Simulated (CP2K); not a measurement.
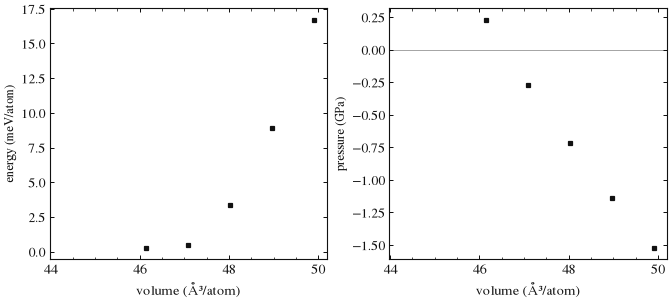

Plotted: energy and pressure against volume for SnTe, space group F-43m (No. 216).

Starting cell:
```
Te Sn
1.0
     5.10693    0.00000    0.00000
     2.55347    4.42273    0.00000
     2.55347    1.47424    4.16979
Te Sn
1 1
Direct
  0.25000 0.25000 0.25000
  0.00000 0.00000 0.00000
```

How it was computed, with CP2K 2026.2: DFT in Gaussian orbitals with a plane-wave density, no spin polarisation; energies at scaled volumes of the given cell, shape and fractions fixed, counted from the fit's minimum, third-order Birch-Murnaghan fit. Level: PBEsol.

```
         setting                                                                                                                        value
          k mesh                                                                                                                        7×7×7
     occupations                                                                                                                  Fermi–Dirac
  smearing width                                                                                                                      0.05 eV
      potentials                                                                                                  GTH PBE with UZH TZVP basis
  density cutoff                                                                                                                      6123 eV
program settings  ngrids 5, basis sets Te TZVP-MOLOPT-PBE-GTH-q6, basis sets Sn TZVP-MOLOPT-PBE-GTH-q4, cutoff ry 450 Ry, rel cutoff ry 60 Ry
```

The points at volume 44.27 Å³/atom and 45.21 Å³/atom are left out of the plot. What values does the calculation give there?

| volume (Å³/atom) | energy (meV/atom) | pressure (GPa) |
| --- | --- | --- |
| 44.27 | 9.44 | 1.36 |
| 45.21 | 3.20 | 0.77 |

Run time: the PBEsol equation of state behind this (2 atoms in its input) took 65 s on one thread of Arm Neoverse V2. The host was shared, so the time is rough.
